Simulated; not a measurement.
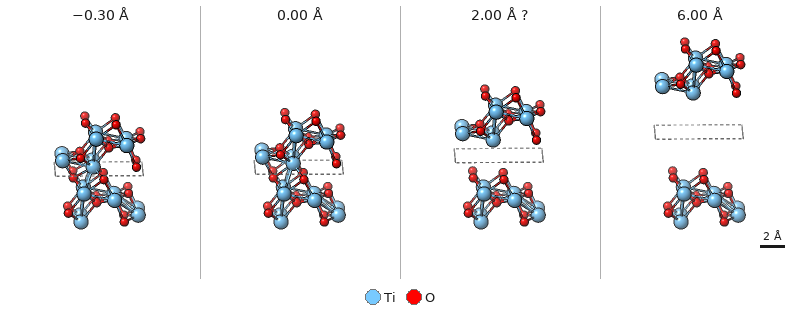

A scan of a crystal of Ti2O3 (P2_1/m): the crystal is pulled apart rigidly along the normal of the (1 0 0) plane of the conventional cell, at a cut between a plane of O below and one of O/Ti above, 1.07 Å apart. One cut stands in each cell, which starts 9.9 Å high; nothing is relaxed, and the dashed outline marks the cut. The picture is a ball-and-stick view of the layers on both sides of the cut, seen from the side, nearly along the cut plane.

The calculation used DFT PBEsol, scalar-relativistic, plane waves, PAW. Set-up: plane-wave cutoff 420 eV; k-point mesh 11 × 5 × 4; occupations gaussian; smearing width 0.03 eV; no spin polarisation. Energies (free energies at the smearing named) are counted from the relaxed crystal.

| opening (Å) | ΔE per area (J/m²) |
| --- | --- |
| −0.30 | 0.92 |
| 0.00 | 0.00 |
| 0.25 | 0.38 |
| 0.50 | 1.19 |
| 1.00 | 2.90 |
| 1.50 | 4.08 |
| 2.00 | ? |
| 3.00 | 5.20 |
| 4.50 | 5.38 |
| 6.00 | 5.45 |

Question: Estimate the missing energy from the other rows, and compare with the calculation.

Answer: A straight line between the two neighbours gives 4.45 J/m². A cubic through the four nearest rows (1.00, 1.50, 3.00, 4.50) gives, with Lagrange weights, (−0.3571)(2.90) + (1.1111)(4.08) + (0.2778)(5.20) + (−0.0317)(5.38) = 4.77 J/m². The calculation gives 4.72 J/m², so the cubic is 0.05 J/m² too high and the straight line 0.27 J/m² too low, as the curve bends downwards here.

The whole profile:

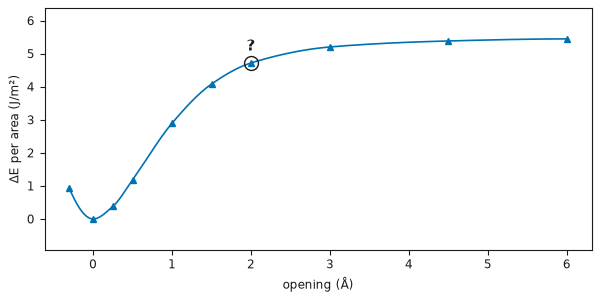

Timing: 10 of the runs behind this (PBEsol single point; inputs of 20 atoms) needed 21 to 67 s of wall time each (median 31 s), on 2 threads of AMD EPYC 9R45 (Zen 5). Launch command: `dft run input.yaml --threads 2 --pin off --max-ram 5120MiB --backend cpu --events-out ev --progress --plain --runs-dir out`. The hosts were shared, so the times are rough. The program was a development build.
